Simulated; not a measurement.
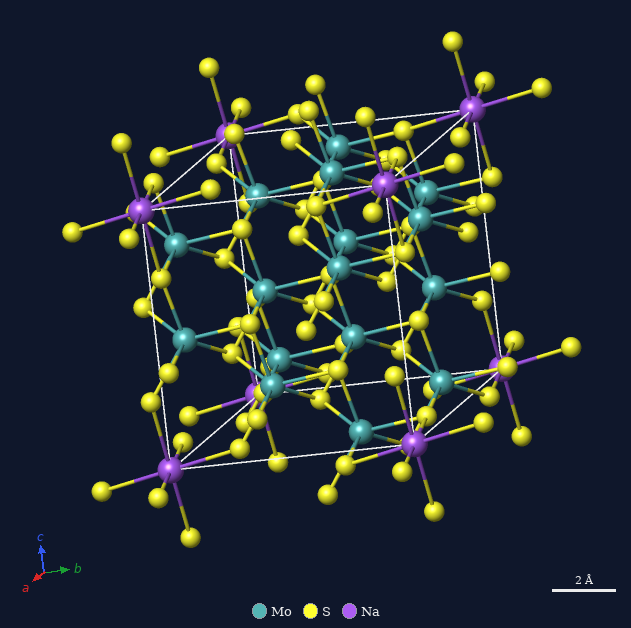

Ball-and-stick representation of a periodic structure, projected slightly off an axis. Lines trace the edges of the simulation cell. A few atoms beyond the faces are included. Cell: a = 9.965 Å, b = 9.965 Å, c = 9.965 Å, α = 70.38°, β = 70.38°, γ = 70.38°.

Chemical formula NaMo₁₃S₂₆. Atoms per cell: 40 (1 Na, 13 Mo, 26 S). Mo is linked to six S in a trigonal prismatic arrangement at about 2.4 Å. Na is surrounded by six S at about 2.8 Å. Some metal-metal contacts may not be counted. With all bonds counted the structure is a three-dimensional framework. Leaving out the bonds to Na, what remains is MoS2 layers parallel to (111).

Origin of the cell: a structure listed in the Materials Project, repeated into a supercell with a point defect put in. The atoms were relaxed in a fixed cell with the program, DFT PBE, scalar-relativistic, plane waves, PAW.

Timing: the PBE relaxation behind this (40 atoms in its input) took 6.5 min (wall time) on 4 threads of Intel Xeon Platinum 8488C (Sapphire Rapids), with a peak memory of 3.9 GiB. The host was shared with other jobs. The program was a development build.
